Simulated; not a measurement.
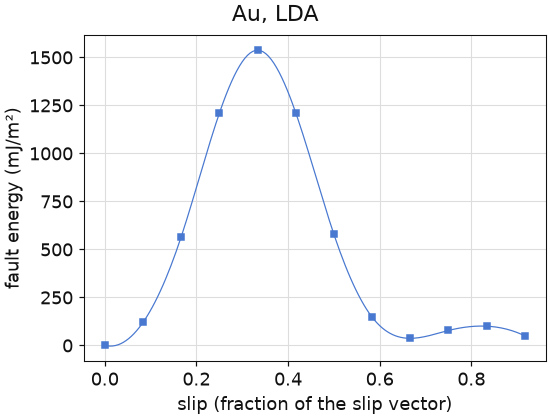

Calculation: rigid slide of a crystal across a plane by tilting cell vector c, one fault a cell, unrelaxed, by plane-wave density functional theory with PAW datasets, free energies less that of the undisturbed cell; scalar-relativistic. Level: LDA, no spin polarisation.

- wave cutoff: 420 eV
- k mesh: 18×18×4
- occupations: Gaussian
- smearing width: 0.15 eV
- k shift: (0, 0, 0) (mesh steps)
- start: as given
- height of the cut: 0 (fraction of cell vector c)
- slip vector: (1, 1) (multiples of cell vectors a and b)

Starting cell:
```xyz
6
Lattice="2.0455 -2.0455 0.0000 2.0455 0.0000 -2.0455 8.1820 8.1820 8.1820" Properties=species:S:1:pos:R:3 pbc="T T T"
Au    3.4090   -0.6820   -0.6820
Au    7.5000    7.5000    7.5000
Au    3.4090    1.3635    1.3635
Au    7.5000    3.4090    3.4090
Au    3.4090    3.4090    3.4090
Au    7.5000    5.4545    5.4545
```

Figure. Fault energy against slip for Au, space group Fm-3m (No. 225).

The highest fault energy among the points, a lower bound to the barrier to rigid slip along this vector, is 1540 mJ/m² at slip 0.333; a local minimum of 36.6 mJ/m² at slip 0.667 lies on this line, which needn't make it a metastable fault. The spacing at cut is 2.36 Å.

Caveats: reference crystal is not relaxed.

Time and hardware: 12 of the runs behind this (LDA single point; inputs of 6 atoms) took 14 to 45 s of wall time each (median 30 s), on 2 threads of Intel Xeon 6975P-C (Granite Rapids). Launch command: `dft run input.yaml --threads 2 --pin off --max-ram 5120MiB --backend cpu --events-out ev --progress --plain --runs-dir out`. The hosts were shared, so the times are rough. The program was a development build.
